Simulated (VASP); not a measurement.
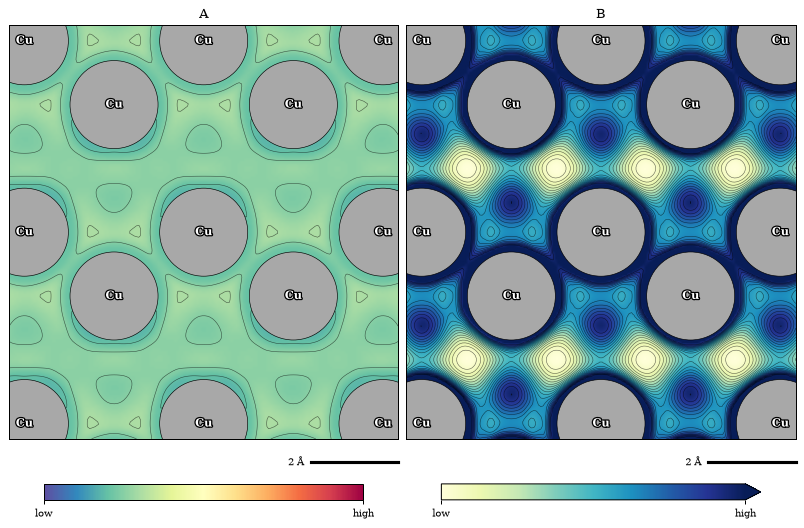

Cu: 2 fields on the (110) plane of the conventional cell, with unlabelled colour scales. Grey discs cover the atomic cores.

Space group P6₃/mmc; a cell that goes back to a database of computed crystals (as listed there, or changed since), not necessarily the ambient phase; computed pressure about 13 GPa in this cell.

Level of theory: Kohn-Sham DFT of a periodic cell, PBE, VASP PAW PBE potentials, recommended (VASP).

Which field does each panel show? The fields are: electron localisation function and valence pseudo-density.

Answer. Panel A: electron localisation function. Panel B: valence pseudo-density. From the grid: Cu–Cu (2.51 Å): the density is about 0.29 e/Å³ at the midpoint; the ELF is about 0.25 at the midpoint; no localised pair shows between them.

Time and hardware: the PBE single point behind this (2 atoms in its input) needed 16 s (wall time) on one MPI rank of AMD EPYC 9R45 (Zen 5). Command: `mpirun -np 1 vasp_std > vasp.out`. The host was shared, so the time is rough.
